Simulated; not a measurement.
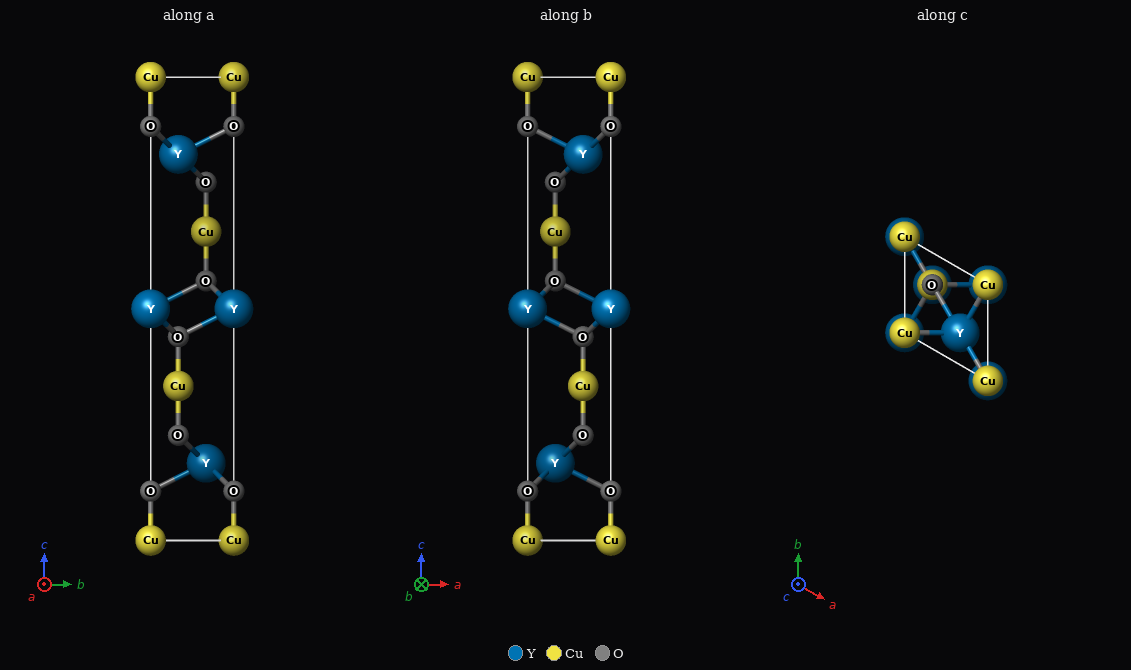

Drawn in the ball-and-stick manner and seen along the a axis, along the b axis and along the c axis. The conventional unit cell is outlined; an atom on or near a face, edge or corner is repeated at each equivalent position.

Contacts drawn as bonds: Cu–O up to 2.28 Å, O–Y up to 2.87 Å (cut-off distances).

The composition is YCuO₂.

> Give the prototype.

Delafossite (3R) type.

> What does the coordination shell of O look like?

Each O has three Y and one Cu in a distorted tetrahedral arrangement.

> Is the bonded network molecular, chain-like, layered or three-dimensional?

The bonds build a three-dimensional framework.

Provenance: a structure listed in the Materials Project. Earlier steps of the study may have refined or changed the cell and positions. It went into a calculation with the program.

Cost: the r2SCAN single point behind this (4 atoms in its input) took 39 s (wall time) on one thread (processor not recorded). The program was a development build.
